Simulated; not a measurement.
Structure data:

```
CELL_PARAMETERS angstrom
2.41738 0.00000 0.00000
-1.20869 2.09351 0.00000
0.00000 0.00000 4.18036
ATOMIC_POSITIONS crystal
C 0.33333 0.66667 0.06273
C 0.66667 0.33333 0.56273
C 0.33333 0.66667 0.43727
C 0.66667 0.33333 0.93727
```

**Before looking at a picture, describe the arrangement of atoms.**

The element is carbon. The lattice is primitive hexagonal and the space group P6_3/mmc (No. 194). The cell holds four atoms. The coordination shell of C holds four C in a tetrahedral arrangement at 1.49 to 1.57 Å. The bonds build a three-dimensional framework.

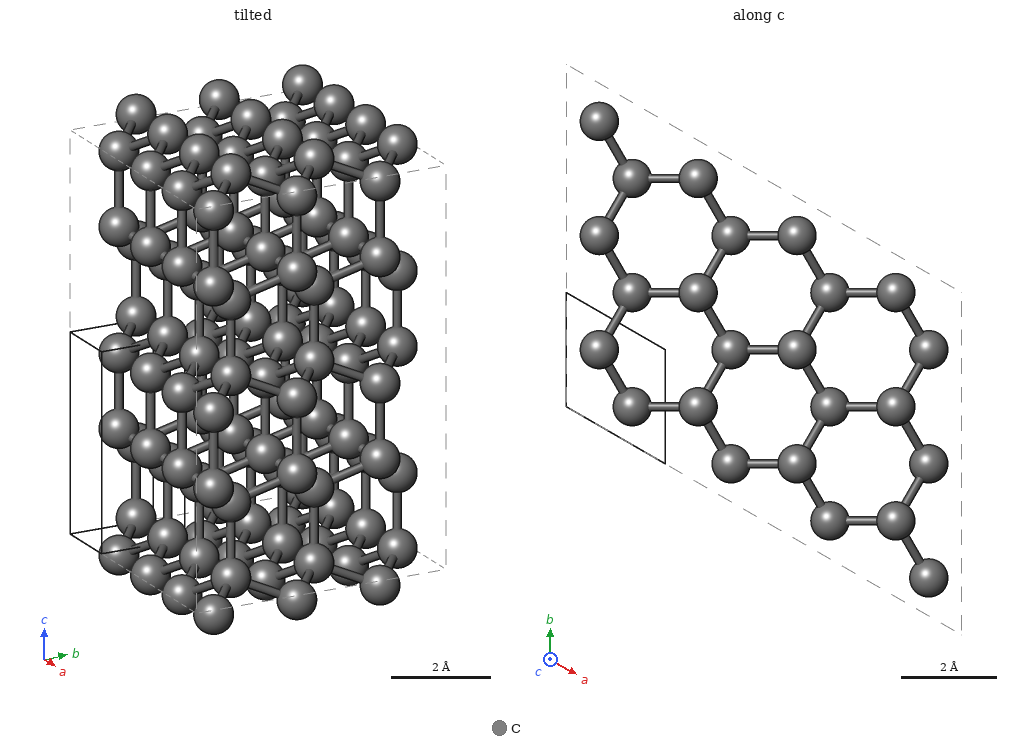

Drawn in the ball-and-stick manner and seen slightly off an axis and along the c axis. The structure is repeated 4×3×2 times; solid lines mark one conventional unit cell. Colours: carbon grey.

Provenance: an entry, possibly a prediction, of the Crystallography Open Database. The cell was then strained or its atoms displaced on purpose. It went into a calculation with the program.

At this level of theory the run's own cell isn't at rest (compressed, at 39 GPa), so its distances can differ from those at equilibrium, the more so the softer the solid.

Cost: the PBE single point behind this (4 atoms in its input) took 0.67 s of wall time on one thread of Intel Xeon 6975P-C (Granite Rapids), with a peak memory of 0.34 GiB. Command: `dft run input.yaml --threads 1 --pin off --max-ram 2560MiB --backend cpu --events-out ev --progress --plain --runs-dir out`. The host was shared with other jobs. The program was a development build.
